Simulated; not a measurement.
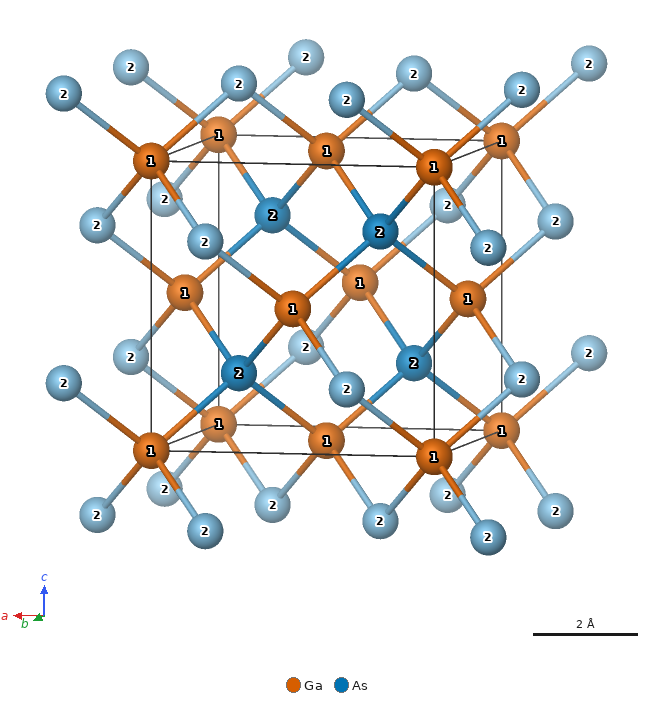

Fig. 1: The input geometry (ball-and-stick view of the cell 4 times as large as that of the calculation, set on its symmetry axes, seen at an oblique angle; neighbours outside the cell are drawn fainter; atoms are numbered from 1 in the order of the input).

**Phonon calculation of GaAs (part 1 of 2)**

GaAs (F-43m, 2 atoms in the cell), computed with DFT, PBEsol, all-electron LAPW, scalar-relativistic; harmonic phonons by finite displacements, no spin polarisation.

The structure derives from an entry of the Crystallography Open Database. It belongs to a series of runs on one base structure; here: volume scaled by 0.985. Figures and captions count atoms from 1; the log counts them from 0 in places.

## Log
```
LAPW: plane waves up to 9.513 Å⁻¹, error target 1.0e-3 eV per atom; small_component_spin mean_spin; Ga in spheres of 1.190 Å, 21 of its electrons in bands, Dirac shells []; As in spheres of 1.174 Å, 23 of its electrons in bands, Dirac shells [] (how accurate: hamiltonian.pseudopotentials.lapw.basis_error, Limitations)
Engine: dft, x86_64-unknown-linux-gnu
Pseudopotentials: kind: all_electron
Pseudopotential: Ga, LAPW, valence charge 21, lapw/all_electron/scalar/gaussian/Ga, Koelling and Harmon's equation, gaussian nucleus
Pseudopotential: As, LAPW, valence charge 23, lapw/all_electron/scalar/gaussian/As, Koelling and Harmon's equation, gaussian nucleus
Functional definition: PBEsol
  exchange = pbesol_x
  correlation = pbesol_c
davidson cushion auto → on  (no smearing: the cushion is to keep the highest requested band from converging to the state above it; pin scf.eigensolver.cushion to override)
Crystal: 4 atoms, lattice volume = 89.225 Å³
Basis set: ecut = 344.78836047474897 eV, 1281 PW (Γ), FFT grids on a1, a2, −a1+a2+a3, exchange–correlation at level 2
Bands: 53, of which v1, the nominal top of the filled ones, is band 44 counted from 1 (43 counted from 0)
Symmetry: 16 space group operations
k-points: 39 of 256 (time reversal used)
Non-local potential: Ga, projectors of the file, none
Non-local potential: As, projectors of the file, none
Initial density: superposition of atomic densities (chi_scale 0.1, normalization cell, long waves kept (reshape's long-wave potential 0.00 eV rms))
Initial wavefunctions: plane waves of lowest kinetic energy (no species holds an atomic orbital)
Functional: x = pbesol(κ = 0.804, μ = 0.12345679012345678), c = pbesol(β = 0.046)
iter 1 solved again at ethr=1.24e-3 eV; its pass at ethr=1.00e-1 eV (dr2=1.09e0 eV) is discarded
SCF iter   1: F=—  HF=-228683.379719 eV  |F-HF|=—  |Δ(HF+E_count)|=         —  Δρ=3.08e-2  dr2=1.09e0  ethr=1.24e-3  ⟨swp⟩=2.1  Hψ=12745  notcnv=0
preconditioner: auto → Resta (q_TF=auto, 2.722 Å⁻¹)  ε∞=3.3  [insulator: Δε(μ)=0.760 eV  Ē_g=15.524 eV  n_scr=28 (ndim 8)  ℏωp=23.6 eV  f_vac=0.110  ε∞_Penn≈3.3]
SCF iter   2: F=—  HF=-228683.099058 eV  |F-HF|=—  |Δ(HF+E_count)|=   2.81e-1  Δρ=1.72e-2  dr2=3.31e-1  ethr=1.24e-3  ⟨swp⟩=2.0  Hψ=6059  notcnv=0
SCF iter   3: F=—  HF=-228683.045613 eV  |F-HF|=—  |Δ(HF+E_count)|=   5.34e-2  Δρ=7.27e-3  dr2=6.63e-2  ethr=3.76e-4  ⟨swp⟩=2.0  Hψ=6061  notcnv=0  defer=2
SCF iter   4: F=—  HF=-228683.007902 eV  |F-HF|=—  |Δ(HF+E_count)|=   3.77e-2  Δρ=2.41e-3  dr2=9.44e-3  ethr=7.54e-5  ⟨swp⟩=2.2  Hψ=6074  notcnv=0
iter 5 solved again at ethr=5.99e-7 eV; its pass at ethr=1.07e-5 eV (dr2=5.27e-4 eV) is discarded
SCF iter   5: F=—  HF=-228683.007403 eV  |F-HF|=—  |Δ(HF+E_count)|=         —  Δρ=6.21e-4  dr2=5.27e-4  ethr=5.99e-7  ⟨swp⟩=2.0  Hψ=10934  notcnv=0
the basis was enlarged: its passes take 121.2 KiB over the memory plan, 1 of 1 planned eigensolver slots
SCF iter   6: F=—  HF=-228683.007848 eV  |F-HF|=—  |Δ(HF+E_count)|=   4.44e-4  Δρ=2.43e-4  dr2=5.88e-5  ethr=5.98e-7  ⟨swp⟩=3.0  Hψ=6689  notcnv=0
SCF iter   7: F=—  HF=-228683.007821 eV  |F-HF|=—  |Δ(HF+E_count)|=   2.68e-5  Δρ=7.57e-5  dr2=4.77e-6  ethr=6.69e-8  ⟨swp⟩=3.1  Hψ=6662  notcnv=0
SCF iter   8: F=—  HF=-228683.007832 eV  |F-HF|=—  |Δ(HF+E_count)|=   1.15e-5  Δρ=1.57e-5  dr2=2.53e-7  ethr=5.41e-9  ⟨swp⟩=3.7  Hψ=6766  notcnv=0
SCF iter   9: F=—  HF=-228683.007833 eV  |F-HF|=—  |Δ(HF+E_count)|=   5.04e-7  Δρ=2.58e-6  dr2=6.79e-9  ethr=2.88e-10  ⟨swp⟩=3.8  Hψ=6777  notcnv=0
SCF iter  10: F=-228683.007833 eV  HF=-228683.007833 eV  |F-HF|=2.04e-10  |Δ(HF+E_count)|=   1.25e-8  Δρ=4.69e-7  dr2=3.94e-10  ethr=7.72e-12  ⟨swp⟩=3.6  Hψ=6758  notcnv=0
SCF 1 converged in 10 iterations: F = -228683.007833 eV  dr2 = 3.94e-10
Symmetry: 1 space group operations
k-points: 132 of 256 (time reversal used)
Initial density: handed on by an earlier stage of this run
Initial wavefunctions: plane waves of lowest kinetic energy (no species holds an atomic orbital; no wavefunctions were taken with the density)
iter 1 solved again at ethr=1.38e-7 eV; its pass at ethr=1.00e-1 eV (dr2=1.22e-4 eV) is discarded
SCF iter   1: F=—  HF=-228683.007372 eV  |F-HF|=—  |Δ(HF+E_count)|=         —  Δρ=2.95e-4  dr2=9.75e-5  ethr=1.38e-7  ⟨swp⟩=5.7  Hψ=57188  notcnv=0
preconditioner: auto → Resta (q_TF=auto, 2.722 Å⁻¹)  ε∞=3.2  [insulator: Δε(μ)=0.524 eV  Ē_g=15.915 eV  n_scr=28 (ndim 8)  ℏωp=23.6 eV  f_vac=0.187  ε∞_Penn≈3.2]
SCF iter   2: F=—  HF=-228683.007349 eV  |F-HF|=—  |Δ(HF+E_count)|=   2.27e-5  Δρ=1.56e-4  dr2=2.37e-5  ethr=1.11e-7  ⟨swp⟩=2.6  Hψ=20590  notcnv=0
iter 3 solved again at ethr=7.81e-10 eV; its pass at ethr=2.69e-8 eV (dr2=6.87e-7 eV) is discarded
SCF iter   3: F=—  HF=-228683.007345 eV  |F-HF|=—  |Δ(HF+E_count)|=   4.76e-6  Δρ=2.84e-5  dr2=6.88e-7  ethr=7.81e-10  ⟨swp⟩=2.0  Hψ=37163  notcnv=0
SCF iter   4: F=—  HF=-228683.007345 eV  |F-HF|=—  |Δ(HF+E_count)|=   1.23e-7  Δρ=4.71e-6  dr2=3.04e-8  ethr=7.81e-10  ⟨swp⟩=3.0  Hψ=21735  notcnv=0
SCF iter   5: F=—  HF=-228683.007345 eV  |F-HF|=—  |Δ(HF+E_count)|=   5.84e-8  Δρ=2.94e-6  dr2=1.13e-8  ethr=3.46e-11  ⟨swp⟩=3.0  Hψ=22569  notcnv=0
SCF iter   6: F=—  HF=-228683.007345 eV  |F-HF|=—  |Δ(HF+E_count)|=  9.90e-10  Δρ=1.27e-6  dr2=2.24e-9  ethr=1.29e-11  ⟨swp⟩=3.0  Hψ=22178  notcnv=0
SCF iter   7: F=-228683.007345 eV  HF=-228683.007345 eV  |F-HF|=2.91e-11  |Δ(HF+E_count)|=  8.73e-10  Δρ=5.55e-7  dr2=4.39e-10  ethr=6.41e-12 (applied; sched 2.55e-12)  ⟨swp⟩=3.0  Hψ=21320  notcnv=0
SCF 2 converged in 7 iterations: F = -228683.007345 eV  dr2 = 4.39e-10
iter 1 solved again at ethr=2.47e-7 eV; its pass at ethr=1.00e-1 eV (dr2=2.17e-4 eV) is discarded
SCF iter   1: F=—  HF=-228683.007371 eV  |F-HF|=—  |Δ(HF+E_count)|=         —  Δρ=3.57e-4  dr2=1.95e-4  ethr=2.47e-7  ⟨swp⟩=5.3  Hψ=56515  notcnv=0
preconditioner: auto → Resta (q_TF=auto, 2.722 Å⁻¹)  ε∞=3.2  [insulator: Δε(μ)=0.524 eV  Ē_g=15.915 eV  n_scr=28 (ndim 8)  ℏωp=23.6 eV  f_vac=0.186  ε∞_Penn≈3.2]
SCF iter   2: F=—  HF=-228683.007320 eV  |F-HF|=—  |Δ(HF+E_count)|=   5.09e-5  Δρ=1.84e-4  dr2=4.21e-5  ethr=2.22e-7  ⟨swp⟩=2.9  Hψ=20753  notcnv=0
iter 3 solved again at ethr=1.54e-9 eV; its pass at ethr=4.79e-8 eV (dr2=1.35e-6 eV) is discarded
SCF iter   3: F=—  HF=-228683.007309 eV  |F-HF|=—  |Δ(HF+E_count)|=   1.11e-5  Δρ=3.82e-5  dr2=1.35e-6  ethr=1.54e-9  ⟨swp⟩=2.0  Hψ=37012  notcnv=0
SCF iter   4: F=—  HF=-228683.007309 eV  |F-HF|=—  |Δ(HF+E_count)|=   4.09e-7  Δρ=9.19e-6  dr2=1.22e-7  ethr=1.54e-9  ⟨swp⟩=3.0  Hψ=21391  notcnv=0
SCF iter   5: F=—  HF=-228683.007309 eV  |F-HF|=—  |Δ(HF+E_count)|=   5.58e-7  Δρ=4.99e-6  dr2=2.50e-8  ethr=1.39e-10  ⟨swp⟩=3.0  Hψ=23200  notcnv=0
SCF iter   6: F=—  HF=-228683.007309 eV  |F-HF|=—  |Δ(HF+E_count)|=   1.35e-8  Δρ=1.35e-6  dr2=1.87e-9  ethr=2.84e-11  ⟨swp⟩=3.0  Hψ=22396  notcnv=0
SCF iter   7: F=-228683.007309 eV  HF=-228683.007309 eV  |F-HF|=2.62e-10  |Δ(HF+E_count)|=   1.40e-9  Δρ=5.40e-7  dr2=3.05e-10  ethr=6.45e-12 (applied; sched 2.13e-12)  ⟨swp⟩=3.0  Hψ=21373  notcnv=0
SCF 3 converged in 7 iterations: F = -228683.007309 eV  dr2 = 3.05e-10
Basis set: ecut = 344.78836047474897 eV, 1273 PW (Γ), FFT grids on a1, a2, −a2+a3, exchange–correlation at level 2
Symmetry: 12 space group operations
k-points: 35 of 256 (time reversal used)
iter 1 solved again at ethr=1.24e-3 eV; its pass at ethr=1.00e-1 eV (dr2=1.09e0 eV) is discarded
SCF iter   1: F=—  HF=-228683.379720 eV  |F-HF|=—  |Δ(HF+E_count)|=         —  Δρ=3.08e-2  dr2=1.09e0  ethr=1.24e-3  ⟨swp⟩=2.0  Hψ=11405  notcnv=0
preconditioner: auto → Resta (q_TF=auto, 2.722 Å⁻¹)  ε∞=3.3  [insulator: Δε(μ)=0.760 eV  Ē_g=15.520 eV  n_scr=28 (ndim 8)  ℏωp=23.6 eV  f_vac=0.112  ε∞_Penn≈3.3]
SCF iter   2: F=—  HF=-228683.099072 eV  |F-HF|=—  |Δ(HF+E_count)|=   2.81e-1  Δρ=1.72e-2  dr2=3.31e-1  ethr=1.24e-3  ⟨swp⟩=2.0  Hψ=5431  notcnv=0
SCF iter   3: F=—  HF=-228683.045621 eV  |F-HF|=—  |Δ(HF+E_count)|=   5.35e-2  Δρ=7.27e-3  dr2=6.63e-2  ethr=3.76e-4  ⟨swp⟩=2.0  Hψ=5431  notcnv=0
SCF iter   4: F=—  HF=-228683.007901 eV  |F-HF|=—  |Δ(HF+E_count)|=   3.77e-2  Δρ=2.41e-3  dr2=9.45e-3  ethr=7.54e-5  ⟨swp⟩=2.1  Hψ=5436  notcnv=0
iter 5 solved again at ethr=5.99e-7 eV; its pass at ethr=1.07e-5 eV (dr2=5.28e-4 eV) is discarded
SCF iter   5: F=—  HF=-228683.007403 eV  |F-HF|=—  |Δ(HF+E_count)|=         —  Δρ=6.21e-4  dr2=5.27e-4  ethr=5.99e-7  ⟨swp⟩=2.0  Hψ=9802  notcnv=0
the basis was enlarged: its passes take 121.2 KiB over the memory plan, 1 of 1 planned eigensolver slots
SCF iter   6: F=—  HF=-228683.007848 eV  |F-HF|=—  |Δ(HF+E_count)|=   4.45e-4  Δρ=2.44e-4  dr2=5.89e-5  ethr=5.99e-7  ⟨swp⟩=3.1  Hψ=5997  notcnv=0
SCF iter   7: F=—  HF=-228683.007821 eV  |F-HF|=—  |Δ(HF+E_count)|=   2.68e-5  Δρ=7.58e-5  dr2=4.77e-6  ethr=6.70e-8  ⟨swp⟩=3.2  Hψ=5968  notcnv=0
SCF iter   8: F=—  HF=-228683.007832 eV  |F-HF|=—  |Δ(HF+E_count)|=   1.15e-5  Δρ=1.57e-5  dr2=2.53e-7  ethr=5.42e-9  ⟨swp⟩=3.7  Hψ=6066  notcnv=0  defer=1
SCF iter   9: F=—  HF=-228683.007833 eV  |F-HF|=—  |Δ(HF+E_count)|=   5.03e-7  Δρ=2.58e-6  dr2=6.81e-9  ethr=2.88e-10  ⟨swp⟩=3.9  Hψ=6077  notcnv=0  defer=1
SCF iter  10: F=-228683.007833 eV  HF=-228683.007833 eV  |F-HF|=2.62e-10  |Δ(HF+E_count)|=   1.26e-8  Δρ=4.70e-7  dr2=3.95e-10  ethr=7.74e-12  ⟨swp⟩=3.8  Hψ=6062  notcnv=0
SCF 4 converged in 10 iterations: F = -228683.007833 eV  dr2 = 3.95e-10
Symmetry: 2 space group operations
k-points: 78 of 256 (time reversal used)
iter 1 solved again at ethr=1.68e-7 eV; its pass at ethr=1.00e-1 eV (dr2=1.48e-4 eV) is discarded
SCF iter   1: F=—  HF=-228683.007372 eV  |F-HF|=—  |Δ(HF+E_count)|=         —  Δρ=2.97e-4  dr2=1.24e-4  ethr=1.68e-7  ⟨swp⟩=5.2  Hψ=33577  notcnv=0
preconditioner: auto → Resta (q_TF=auto, 2.722 Å⁻¹)  ε∞=3.2  [insulator: Δε(μ)=0.523 eV  Ē_g=15.912 eV  n_scr=28 (ndim 8)  ℏωp=23.6 eV  f_vac=0.187  ε∞_Penn≈3.2]
SCF iter   2: F=—  HF=-228683.007345 eV  |F-HF|=—  |Δ(HF+E_count)|=   2.74e-5  Δρ=1.55e-4  dr2=2.34e-5  ethr=1.41e-7  ⟨swp⟩=3.0  Hψ=12378  notcnv=0
iter 3 solved again at ethr=1.91e-9 eV; its pass at ethr=2.65e-8 eV (dr2=1.68e-6 eV) is discarded
SCF iter   3: F=—  HF=-228683.007341 eV  |F-HF|=—  |Δ(HF+E_count)|=   4.36e-6  Δρ=4.14e-5  dr2=1.68e-6  ethr=1.91e-9  ⟨swp⟩=2.0  Hψ=21740  notcnv=0
SCF iter   4: F=—  HF=-228683.007341 eV  |F-HF|=—  |Δ(HF+E_count)|=   5.60e-8  Δρ=1.25e-5  dr2=2.07e-7  ethr=1.91e-9  ⟨swp⟩=3.0  Hψ=12910  notcnv=0
SCF iter   5: F=—  HF=-228683.007340 eV  |F-HF|=—  |Δ(HF+E_count)|=   3.42e-7  Δρ=5.29e-6  dr2=3.78e-8  ethr=2.35e-10  ⟨swp⟩=3.0  Hψ=12709  notcnv=0
SCF iter   6: F=—  HF=-228683.007340 eV  |F-HF|=—  |Δ(HF+E_count)|=   1.11e-8  Δρ=1.80e-6  dr2=4.50e-9  ethr=4.29e-11  ⟨swp⟩=3.0  Hψ=13172  notcnv=0
SCF iter   7: F=—  HF=-228683.007340 eV  |F-HF|=—  |Δ(HF+E_count)|=   3.32e-9  Δρ=5.52e-7  dr2=4.27e-10  ethr=6.72e-12 (applied; sched 5.12e-12)  ⟨swp⟩=3.0  Hψ=13243  notcnv=0
SCF iter   8: F=-228683.007340 eV  HF=-228683.007340 eV  |F-HF|=5.82e-11  |Δ(HF+E_count)|=  4.66e-10  Δρ=2.03e-7  dr2=4.17e-11  ethr=6.18e-12 (applied; sched 1.00e-12)  ⟨swp⟩=2.3  Hψ=12128  notcnv=0
SCF 5 converged in 8 iterations: F = -228683.007340 eV  dr2 = 4.17e-11
iter 1 solved again at ethr=1.64e-7 eV; its pass at ethr=1.00e-1 eV (dr2=1.44e-4 eV) is discarded
```

Timing: the PBEsol phonon run behind this took 17 min on one thread of Intel Xeon Platinum 8488C (Sapphire Rapids), with a peak memory of 1.3 GiB. The command was `dft run input.yaml --threads 1 --pin off --max-ram 3072MiB --backend cpu --events-out ev --progress --plain --runs-dir out`. The host was shared, and the program was a development build.
